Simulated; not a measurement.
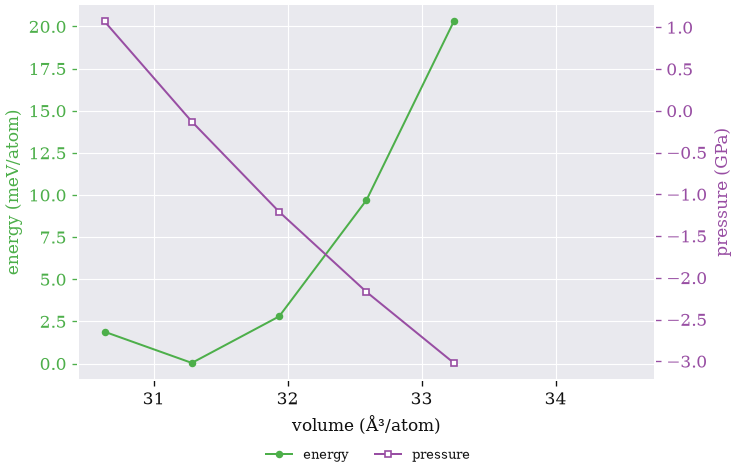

The figure shows the energy and pressure against volume for GdBi, space group Fm-3m (No. 225).

Cell as given: a = 4.517 Å, b = 4.517 Å, c = 4.517 Å, α = 60.00°, β = 60.00°, γ = 60.00°; 2 atoms.

How it was computed, with an electronic-structure code: plane-wave DFT, collinear spins; energies at scaled volumes of the given cell, shape and fractions fixed, counted from the fit's minimum, third-order Birch-Murnaghan fit. Level: PBEsol, collinear spin, no spin-orbit coupling.

k mesh 7×7×7; occupations Fermi–Dirac; smearing width 0.05 eV; potentials built-in PAW; wave cutoff 420 eV; density cutoff 1680 eV.

The points at volume 33.89 Å³/atom and 34.54 Å³/atom are left out of the plot. What values does the calculation give there?

```
volume (Å³/atom)  energy (meV/atom)  pressure (GPa)
           33.89              34.17           -3.79
           34.54              50.99           -4.47
```

Limits of the calculation: spin-orbit coupling left out, heavy elements.

Run time: the PBEsol equation of state behind this (2 atoms in its input) took 28 s (wall time) on 2 threads of Arm Neoverse V1. The host was shared, and the program was a development build.
